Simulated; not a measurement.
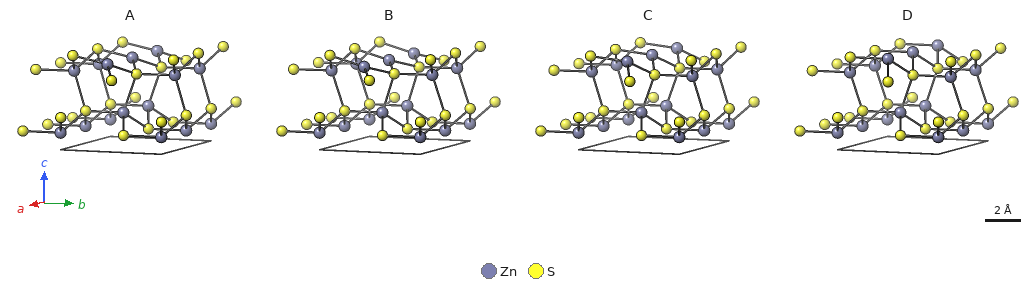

4 geometries from one constrained relaxation of a slab of composition ZnS (cut from the P6_3mc phase), in shuffled order. Style: ball-and-stick. Shown: the cell of the calculation, outlined in the plane, without the vacuum (origin shifted), slightly off an axis.

Case: clean slab, lower planes held. The slab is the (1 0 0) face of ZnS. 8 atoms are held fixed.

The calculation used DFT PBE, scalar-relativistic, plane waves, PAW. Settings: plane-wave cutoff 420 eV; k-point mesh 2 × 3 × 1; occupations gaussian; smearing width 0.05 eV; no spin polarisation; dipole correction; atoms relaxed in a fixed cell; force threshold 0.03 eV/Å; at most 70 steps.

**Order the frames from highest to lowest energy.**

D, C, A, B. They are steps 0, 1, 2, 4, at +0.991 eV per cell of the calculation, +0.390 eV per cell of the calculation, +76.2 meV per cell of the calculation relative to the last. The largest moves, 0.60 Å, are those of Zn atoms. By element the largest moves are Zn 0.60 Å, S 0.18 Å. The cell stays as it was. Some distances before and after: S–Zn 2.362 → 2.221 Å, S–Zn 2.357 → 2.472 Å, S–Zn 2.357 → 2.288 Å, S–Zn 2.357 → 2.415 Å. Bond angles that change, for instance: Zn–S–Zn 109.3° → 94.7°, S–Zn–S 109.6° → 122.1°, Zn–S–Zn 109.6° → 99.0°. After 4 geometry steps the energy has fallen by 0.991 eV per cell of the calculation. The largest force component left free by the constraints goes from 1.3 to 0.011 eV/Å. Cost: 65 s on 4 threads of Intel(R) Xeon(R) Platinum 8488C (Sapphire Rapids) (shared host), peak memory 1.7 GiB.
